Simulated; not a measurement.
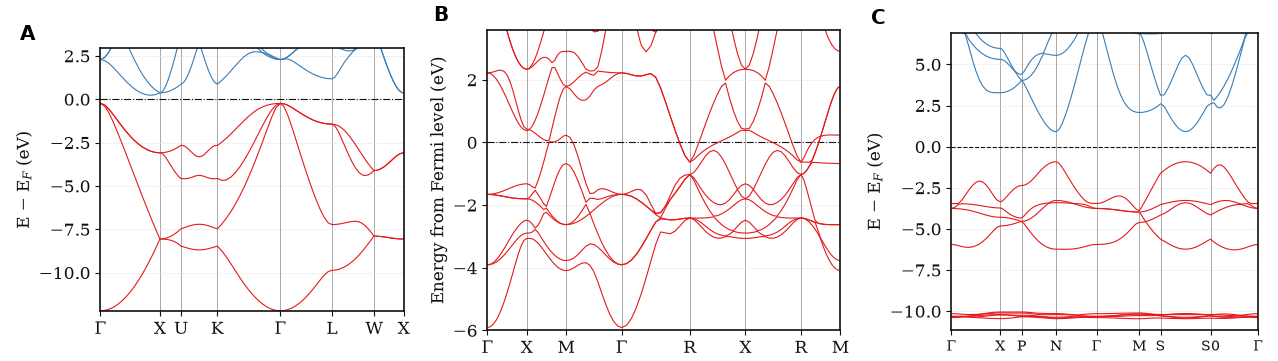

Three computed band structures (energies from the Fermi level, put mid-gap where there is a gap).

Match each plot to its system.
1. TlF, space group I4/mmm, 2 atoms in the cell; LDA, the program
2. Si, space group Fd-3m, 2 atoms in the cell; LDA, the program
3. YRh, space group Pm-3m, 2 atoms in the cell; PBEsol, the program

Answer. A is 2 (Si: gap 0.5 eV, path Γ–X–U–K–Γ–L–W–X); B is 3 (YRh: metal, path Γ–X–M–Γ–R–X–R–M); C is 1 (TlF: gap 1.8 eV, path Γ–X–P–N–Γ–M–S–S0–Γ).

Time and hardware: 3 timed runs behind this (inputs of 2 atoms) took 16 to 19 s of wall time each, on one thread of Arm Neoverse V2 or Intel Xeon 6975P-C (Granite Rapids). The hosts were shared, and the program was a development build.
